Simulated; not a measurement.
## NaMgF3: an electron-density study

Space group Pm-3m.

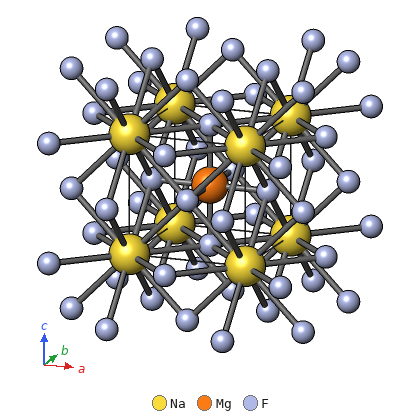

The conventional cell.

The calculation's input:

```
crystal:
  lattice:
    - [3.876, 0.0, 0.0]
    - [0.0, 3.876, 0.0]
    - [0.0, 0.0, 3.876]
  atoms:
    - { symbol: Na, position: [0.0, 0.0, 0.0] }
    - { symbol: Mg, position: [0.5, 0.5, 0.5] }
    - { symbol: F, position: [0.5, 0.5, 0.0] }
    - { symbol: F, position: [0.0, 0.5, 0.5] }
    - { symbol: F, position: [0.5, 0.0, 0.5] }
basis:
  ecutwfc: 500
  fft_grid_basis: typed
kpoints:
  mp_grid: { grid: [8, 8, 8] }
hamiltonian:
  xc: r2scan
  pseudopotentials: { kind: paw }
scf:
  occupations: { method: gaussian, width: 0.05 }
output:
  forces: true
  stress: true
  eigenvalues: true
  bader: true
  write_density: true
  volumetric_format: npy
  elf: true
```

Launched as:

```sh
dft run input.yaml --threads 2 --pin off --max-ram 4096MiB --backend cpu --events-out ev --progress --plain --runs-dir out
```

The picture shows the conventional cell (a = 3.88 Å, b = 3.88 Å, c = 3.88 Å, α = 90.00°, β = 90.00°, γ = 90.00°).

Level of theory: DFT r2SCAN, scalar-relativistic, plane waves, PAW.

Core electrons are frozen (PAW), so the maps are meaningful between the atoms, not at the nuclei.

### 1. Bonding charge

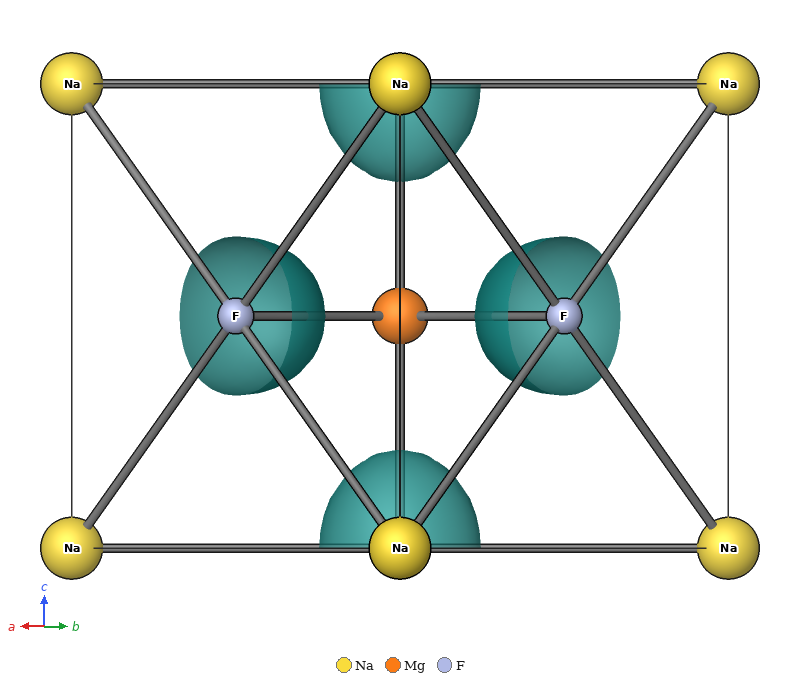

Bonding charge density, ρ(crystal) − Σ ρ(neutral atoms): teal surfaces at +0.1, none at −0.1 e/Å³, in the conventional cell seen along [110] (the regions close to the nuclei are left out). Cores are masked to 1.0 Å (Na), 0.9 Å (Mg) and 0.6 Å (F).

Where does charge go when the atoms form this crystal?

F–Mg (1.94 Å): Δρ is +0.03 e/Å³ at the midpoint (close to a masked core, so read it with care).
F–Na (2.74 Å): Δρ is −0.018 e/Å³ at the midpoint, so little or no bond charge builds up halfway.
Mg–Na (3.36 Å): Δρ is −0.04 e/Å³ at the midpoint.
Over the whole cell, outside the masked cores, the largest gain lies at the edge of the masked core of F, and the largest loss lies at the edge of the masked core of Mg.
The rearranged charge, half the integral of |Δρ|, is about 0.21 e an atom.
Bader charges: Na +0.93, Mg +1.79 and F −0.90 e.

### 2. One group of states

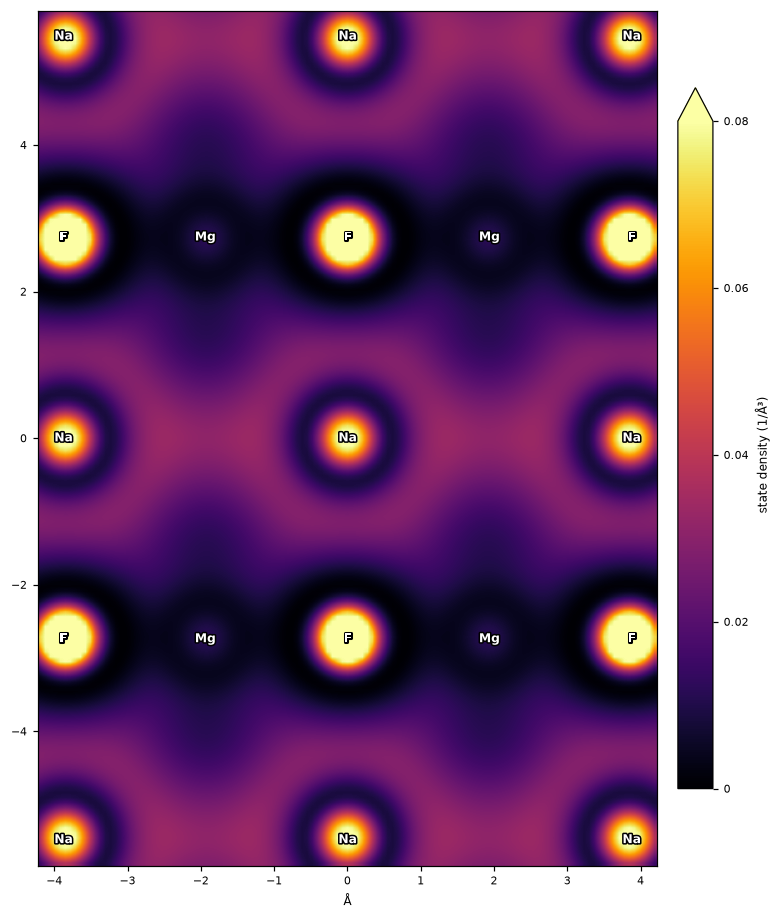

Density of the Kohn–Sham states from +7.1 to +7.7 eV about the valence-band maximum (the bottom of the conduction band), scaled to one electron a cell: a map on the (11̄0) plane of the conventional cell.

What is the character of these states?

Projected on a minimal set of atomic orbitals (Löwdin), they are Na 3s (65 %), F 2s (20 %) and Mg 3s (10 %). In space (atomic cells sized by Bader volumes) the density divides as F about 70 %, Na about 25 % and Mg little. The two measures disagree here: the projection uses a minimal set of atomic orbitals, while the spatial cells share out diffuse density by volume. It nearly vanishes midway along the shortest F–Mg contact.

### 3. Doping

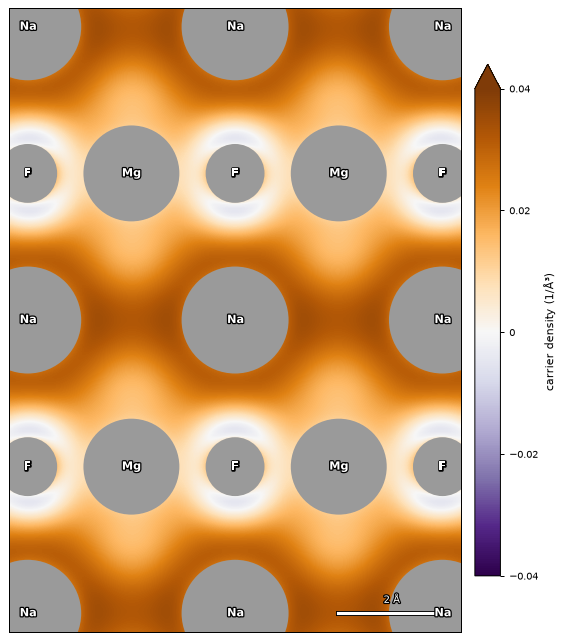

Where the extra electron sits when 0.1 electron is added to the 5-atom cell of the calculation (uniform compensating background, atoms fixed); the change of density for each carrier, counted positive where the carrier is: a map on the (011̄) plane of the conventional cell, with grey discs over the atomic cores. Cores are masked to 1.0 Å (Na), 0.9 Å (Mg) and 0.6 Å (F).

On which atoms does the carrier sit?

Summed over atomic cells sized by the Bader volumes, the added electron divides as F about 70 %, Na about 25 % and Mg little; the most favoured element is Na, which fills 15 % of the volume.
Over the whole cell, outside the cores, it is densest 1.2 Å from a sodium nucleus.
The counter-flow of charge adds up to under 0.1 e for each carrier.
These are shares of the net change, screening included; the states that take the carrier can be more concentrated.

### 4. Moving an atom

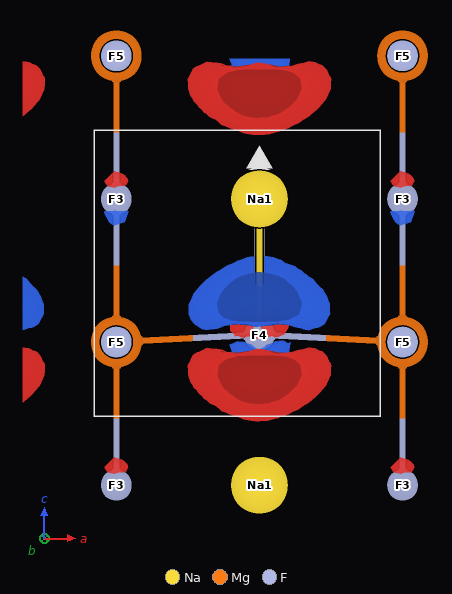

*F4 was moved by 0.10 Å along [0 0 1] in the axes of the cell drawn (arrow, not to scale). Change of the density less the rigid motion of the neutral atom's own density: blue surfaces at +0.01 and red ones at −0.01 e/Å³, in the cell of the calculation (origin moved) seen along the b axis.*

Describe the electronic response.

About 0.06 e is rearranged in the cell. Outside the cores the largest gain lies at the edge of the masked core of F, and the largest loss lies there too, on other sides.

What restoring force does the calculation give for this move?

The force on it changes by 0.20 eV/Å along the move, against it: a stiffness of about 2 eV/Å² for this sublattice shift.

### 5. Change of volume

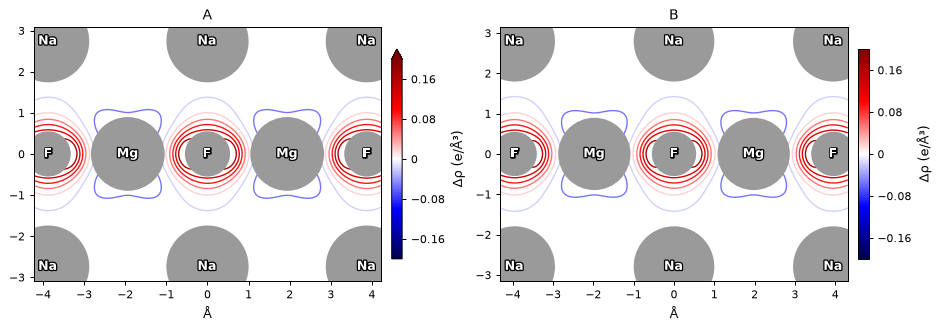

NaMgF3: deformation density on the (110) plane of the conventional cell at two volumes, with the same fractional coordinates and one colour scale. Grey discs cover the cores. Panel B has 106 % of the volume of panel A.

How do bonds, bonding charge and pressure respond to this change of volume?

From A to B, F–Na goes from 2.74 to 2.79 Å, and Δρ at its midpoint from −0.018 to −0.017 e/Å³. The pressure is 0.7 GPa in A and −3.5 GPa in B. Bader charges in A: Na +0.93, Mg +1.79 and F −0.90 e; in B: Na +0.93, Mg +1.79 and F −0.91 e. The rearranged charge is 0.21 e an atom in A and 0.22 e in B.

### 6. Putting it together

The electron favours Na (25 % of it on 15 % of the volume), in line with the bottom of the conduction band, which is mainly Na 3s. A carrier enters the states at the band edge, and screening then spreads part of it over the cell. The two pressures give a mean stiffness −ΔP/Δln V of about 73 GPa over this range, with the atoms held at their fractional positions.

Cost: 5 timed runs behind this (inputs of 5 atoms) took 6.1 to 56 s of wall time each (median 21 s), on 2 threads of Arm Neoverse N1. The hosts were shared with other jobs. The program was a development build.
